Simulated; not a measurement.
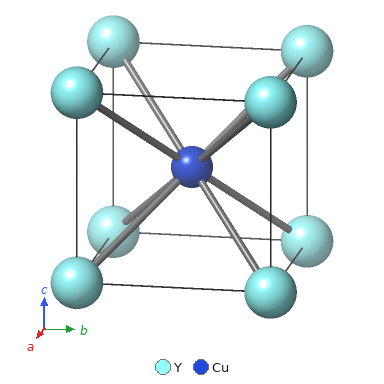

System: YCu, space group Pm-3m (No. 221). The picture shows the conventional cell.

Starting cell:
```
CELL_PARAMETERS angstrom
3.48170 0.00000 0.00000
0.00000 3.48170 0.00000
0.00000 0.00000 3.48170
ATOMIC_POSITIONS crystal
Y 0.00000 0.00000 0.00000
Cu 0.50000 0.50000 0.50000
```

One of the inputs:
```
crystal:
  lattice:
    - [3.4074670219, 0.0, 0.0]
    - [0.0, 3.4074670219, 0.0]
    - [0.0, 0.0, 3.4074670219]
  atoms:
    - { symbol: "Y", position: [0.0, 0.0, 0.0] }
    - { symbol: Cu, position: [0.5, 0.5, 0.5] }
basis:
  ecutwfc: 420
kpoints:
  mp_grid: { grid: [12, 12, 12] }
hamiltonian:
  xc: pbe
scf:
  occupations: { method: gaussian, width: 0.1 }
output:
  forces: true
  stress: true
  eigenvalues: true
relax:
  adjacent_minimum: "off"
  f_tol: 0.008
  max_steps: 50
  cell: { stress_tol: 0.08, p_target: 5.0 }
```

How it was computed, with an electronic-structure code: volume, enthalpy and cell of a crystal along a series of hydrostatic pressures at zero temperature, keeping its symmetry; changes are against the given cell; the k mesh follows the cell and the gap; plane waves with PAW datasets, Γ-centred k mesh. Level: PBE, no spin polarisation.

- wave cutoff: 420 eV
- occupations: Gaussian
- k mesh at zero pressure: 12×12×12
- smearing width at zero pressure: 0.1 eV

The change of b equals the change of a; the change of c equals the change of a.

Predict the volume change and change of a against applied pressure. The applied pressure takes the values −2, 0, 2, 5, 10, 20, 40 GPa.

The volume change falls from 3.03 % at applied pressure −2 GPa to −26.45 % at 40 GPa. The change of a falls from 1.00 % at applied pressure −2 GPa to −9.73 % at 40 GPa. The solid is metallic at every point.

```json
{"applied pressure (GPa)": "-2", "volume change (%)": "3.03", "change of a (%)": "1.00"}
{"applied pressure (GPa)": "0", "volume change (%)": "0.00", "change of a (%)": "0.00"}
{"applied pressure (GPa)": "2", "volume change (%)": "-2.69", "change of a (%)": "-0.90"}
{"applied pressure (GPa)": "5", "volume change (%)": "-6.11", "change of a (%)": "-2.08"}
{"applied pressure (GPa)": "10", "volume change (%)": "-10.72", "change of a (%)": "-3.71"}
{"applied pressure (GPa)": "20", "volume change (%)": "-17.53", "change of a (%)": "-6.22"}
{"applied pressure (GPa)": "40", "volume change (%)": "-26.45", "change of a (%)": "-9.73"}
```

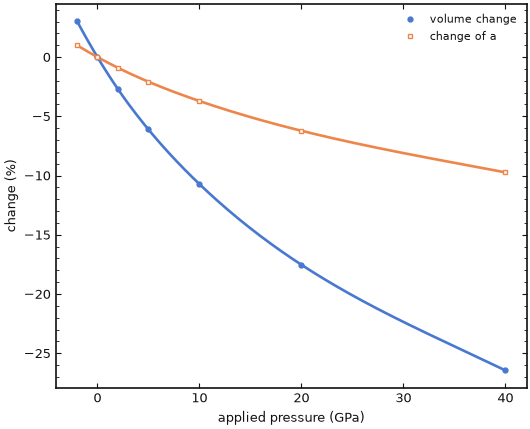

Run times: 7 timed runs behind this (inputs of 2 atoms) took 7.9 to 21 s of wall time each (median 13 s), on 1 to 2 threads of Arm Neoverse V1 (where recorded). Of these: PBE cell relaxation, 7.9 s on 2 threads. Some hosts were shared, so the times are rough. The program was a development build.
